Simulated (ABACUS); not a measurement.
# A series of single points on O

System: O (R-3m, 2 atoms in the cell).
Method: Kohn-Sham DFT of a periodic cell, PBE, PseudoDojo NC SR 0.4.1 PBE standard, no spin polarisation (ABACUS 3.10.1).

The 7 runs differ only in the geometry, by an even scaling of the cell at fixed fractional positions. The structure derives from a Materials Project entry.

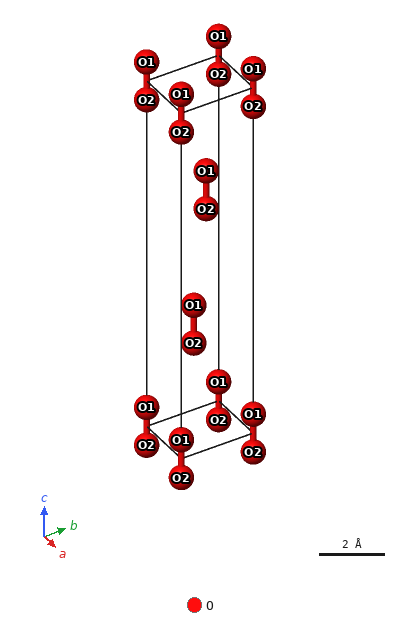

Figure 1. The structure of run 4 (ball-and-stick view of the cell 3 times as large as that of the calculation, set on its symmetry axes, seen slightly off an axis; atoms are numbered from 1 in the order of the input).

### Input file of run 4
```
INPUT_PARAMETERS
suffix              O
calculation         scf
basis_type          pw
pseudo_dir          ./
symmetry            1
dft_functional      pbe
ecutwfc             84
pseudo_rcut         10
nspin               1
nbands              10
ks_solver           dav
smearing_method     fd
smearing_sigma      0.00367493
scf_thr             1e-08
scf_nmax            100
mixing_type         broyden
mixing_beta         0.7
cal_force           1
cal_stress          1
kpar                4
```

### File STRU of run 4
```
ATOMIC_SPECIES
O 15.9990 O.upf

LATTICE_CONSTANT
1.8897261246

LATTICE_VECTORS
1.6749479049 0.9670316238 3.7319995215
-1.6749479049 0.9670316238 3.7319995215
0.0000000000 -1.9340632475 3.7319995215

ATOMIC_POSITIONS
Direct

O
0.0
2
0.0546147200 0.0546147200 0.0546147200 1 1 1
0.9453852800 0.9453852800 0.9453852800 1 1 1
```

### File KPT of run 4
```
K_POINTS
0
Gamma
9 9 9 0 0 0
```

Command:
```bash
OMP_NUM_THREADS=1 mpirun -np 4 abacus > log
```

Lattice vectors (Å) and fractional positions of run 4:
```
   1.674948    0.967032    3.732000
  -1.674948    0.967032    3.732000
   0.000000   -1.934063    3.732000
O   0.054615  0.054615  0.054615
O   0.945385  0.945385  0.945385
```

Run 2 differs from it as follows:
```diff
-1.6749479049 0.9670316238 3.7319995215
--1.6749479049 0.9670316238 3.7319995215
-0.0000000000 -1.9340632475 3.7319995215
+1.6523106988 0.9539620267 3.6815609125
+-1.6523106988 0.9539620267 3.6815609125
+0.0000000000 -1.9079240534 3.6815609125
```

### Results, with one run withheld

```csv
run,volume per atom (Å³),"free energy per atom, from the lowest run given (meV)",pressure (GPa)
1,17.046,0.00,−0.44
2,17.409,?,?
3,17.772,6.72,−2.56
4,18.134,13.44,−3.46
5,18.497,22.09,−4.27
6,18.860,32.49,−4.99
7,19.223,44.44,−5.64
```

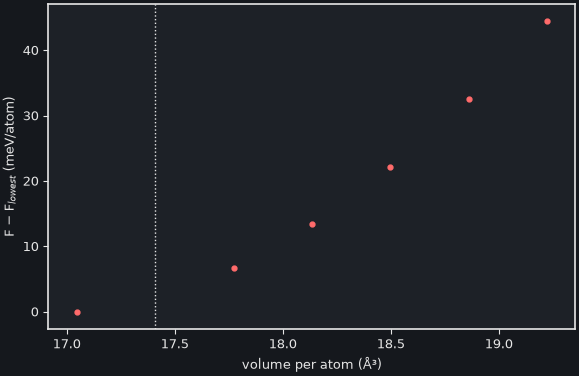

Figure 2. Free energy per atom of the runs given; the dotted line marks run 2.

What should run 2 give?

A cubic polynomial in V^(−2/3) (the Birch–Murnaghan form), fitted to the 6 runs given, misses them by at most 0.01 meV per atom. With x = V^(−2/3) − 0.14436 Å⁻², it reads F = 15.585 − 4301.4 x + 2.9301e+05 x² + 1.6877e+05 x³ (meV per atom). At run 2 it gives 2.16 meV per atom, and the run itself gives 2.16. The slope of the fit gives a pressure −dF/dV of −1.50 GPa there, and the run prints −1.56 GPa. The two needn't agree exactly: the fit is approximate, and the printed stress carries an error of its own. The fit has no minimum inside this range.

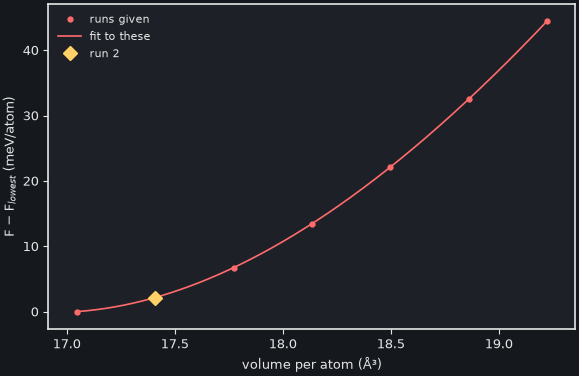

Figure 3. The fit and the withheld run.

### Some lines of the output (run 2)
```
[...]
                          Volume (Bohr^3) = 234.965
                             Volume (A^3) = 34.8181
 E_Fermi        -0.0591909687        -0.8053344443
 E_Fermi        -0.0302141039        -0.4110839726
 E_Fermi        -0.0318118108        -0.4328218900
 E_Fermi        -0.0310520227        -0.4224844431
 E_Fermi        -0.0312241683        -0.4248266048
 E_KS(sigma->0) -65.7773958660       -894.9473833790
 E_Fermi        -0.0312356526        -0.4249828555
 final etot is -894.9660368 eV
 EFERMI = -0.42498285546 eV
 TOTAL-PRESSURE: -15.584296 KBAR
 !FINAL_ETOT_IS -894.9660367998726542 eV
```

Cost: 7 timed runs behind this (PBE equation of state; inputs of 2 atoms) needed 10 to 12 s of wall time each (median 11 s), on 4 MPI ranks of Intel Xeon Platinum 8581C (Emerald Rapids). The hosts were shared with other jobs, which can slow a run.
